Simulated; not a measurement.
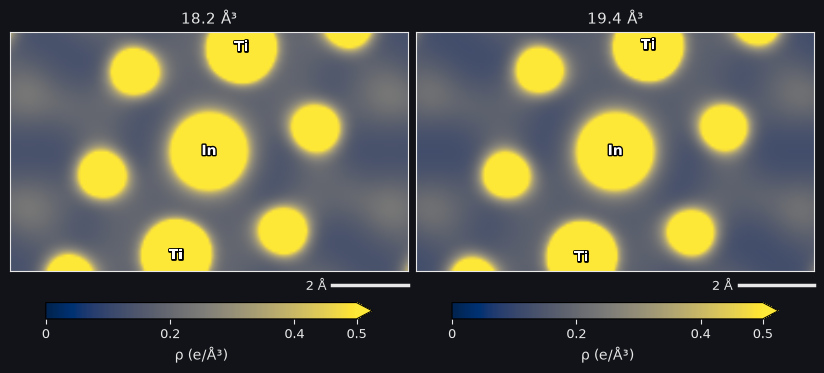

Ti3In. The valence pseudo-density of cells scaled evenly to different volumes (given per atom above each panel), on the (111) plane of each (indices in the axes of the cell below), at one length scale and on one colour scale.

A structure from a database of computed crystals, not necessarily the ambient phase.

Computed with Kohn-Sham DFT of a periodic cell, r2SCAN, built-in PAW.

The largest cell:

```cif
data_structure
_symmetry_space_group_name_H-M 'P 1'
_symmetry_Int_Tables_number 1
_cell_length_a 5.3403
_cell_length_b 5.3403
_cell_length_c 5.3403
_cell_angle_alpha 134.052
_cell_angle_beta 134.052
_cell_angle_gamma 67.006
_cell_volume 77.39
loop_
_atom_site_label
_atom_site_type_symbol
_atom_site_fract_x
_atom_site_fract_y
_atom_site_fract_z
_atom_site_occupancy
In1 In 0.00000 0.00000 0.00000 1
Ti1 Ti 0.50000 0.50000 0.00000 1
Ti2 Ti 0.25000 0.75000 0.50000 1
Ti3 Ti 0.75000 0.25000 0.50000 1
```

| volume (Å³/atom) | Ti–In contact in the plane (Å) | ρ at its midpoint (e/Å³) | pressure (GPa) | 
| --- | --- | --- | --- |
| 18.25 | 2.891 | 0.221 | −1.6 | 
| 18.98 | 2.929 | ? | ? | 
| 19.35 | 2.948 | 0.204 | −7.3 | 

Q: What values belong in the row with question marks?

A: Over the known rows ln ρ falls by 1.40 per Å of Ti–In distance (the line through the two), which gives 0.210 e/Å³ at 2.929 Å; the calculation gives 0.210 e/Å³. For the pressure, a straight line in volume between the neighbouring rows gives −5.4 GPa; the calculation gives −5.6.

Run times: 3 timed runs behind this (r2SCAN single point; inputs of 4 atoms) took 19 to 21 s of wall time each, on 2 threads of Arm Neoverse V1. Launch command: `dft run input.yaml --threads 2 --pin off --max-ram 5632MiB --backend cpu --events-out ev --progress --plain --runs-dir out`. The hosts were shared, so the times are rough. The program was a development build.
